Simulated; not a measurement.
System: IrO₂, space group P4_2/mnm (No. 136).

Starting cell:
```yaml
crystal:
  lattice:
    - [4.49900, 0.00000, 0.00000]
    - [0.00000, 4.49900, 0.00000]
    - [0.00000, 0.00000, 3.14600]
  atoms:
    - { symbol: Ir, position: [0.00000, 0.00000, 0.00000] }
    - { symbol: Ir, position: [0.50000, 0.50000, 0.50000] }
    - { symbol: O, position: [0.31100, 0.31100, 0.00000] }
    - { symbol: O, position: [0.18900, 0.81100, 0.50000] }
    - { symbol: O, position: [0.68900, 0.68900, 0.00000] }
    - { symbol: O, position: [0.81100, 0.18900, 0.50000] }
```

One of the inputs:
```
crystal:
  lattice:
    - [4.5139469537, 0.0, 0.0]
    - [0.0, 4.5139469537, 0.0]
    - [0.0, 0.0, 3.156451904]
  atoms:
    - { symbol: Ir, position: [0.0, 0.0, 0.0] }
    - { symbol: Ir, position: [0.5, 0.5, 0.5] }
    - { symbol: O, position: [0.311, 0.311, 0.0] }
    - { symbol: O, position: [0.189, 0.811, 0.5] }
    - { symbol: O, position: [0.689, 0.689, 0.0] }
    - { symbol: O, position: [0.811, 0.189, 0.5] }
kpoints:
  mp_grid: { grid: [8, 8, 11] }
  band_path:
    path:
      - [0.0, 0.0, 0.0]
      - [0.0, 0.5, 0.0]
      - [0.5, 0.5, 0.0]
      - [0.0, 0.0, 0.0]
      - [0.0, 0.0, 0.5]
      - [0.0, 0.5, 0.5]
      - [0.5, 0.5, 0.5]
      - [0.0, 0.0, 0.5]
      - [0.0, 0.5, 0.0]
    npoints: 5
scf:
  occupations: { method: fermi_dirac, width: 0.05 }
hamiltonian:
  xc: pbesol
  pseudopotentials: { kind: all_electron, lapw: { basis_error: 0.0005 } }
output:
  forces: true
  stress: true
  eigenvalues: true
```

Launched with:
```bash
dft run input.yaml --threads 2 --pin off --max-ram 8192MiB --backend cpu --events-out ev --progress --plain --runs-dir out
```

Method: periodic Kohn-Sham DFT of a crystal at fixed atoms, scaled to the stated factor times the given cell, energy less spherical unpolarised free atoms. Level: PBEsol.

- method: all-electron LAPW
- relativity: scalar
- k mesh: 8×8×11
- occupations: Fermi–Dirac
- smearing width: 0.05 eV
- basis error target: 0.5 (meV/atom)
- nucleus: Gaussian

V(given) is 10.61 Å³/atom.

What does the calculation give for the energy less free atoms against V/V(given)? The V/V(given) takes the values 0.94, 0.98, 1.01, 1.04.

The energy less free atoms is −7.7242 eV/atom at V/V(given) 0.94 and −7.7373 eV/atom at 1.04; the lowest computed point is at V/V(given) 0.98 (−7.7551 eV/atom).

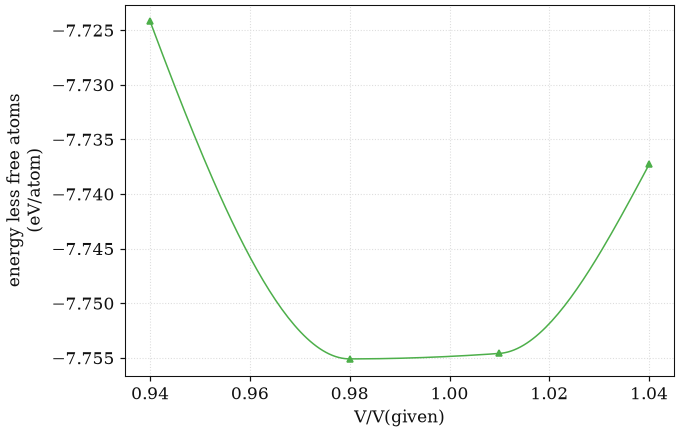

Note: no spin-orbit coupling on heavy atoms; the atomic fractions, and in a volume scan the shape, are frozen while scaling, which makes layered, chain and framework solids too stiff.

Timing: 4 timed runs behind this (inputs of 6 atoms) took 71 to 77 s of wall time each, on 2 threads of Intel Xeon 6975P-C (Granite Rapids). The hosts were shared, and the program was a development build.
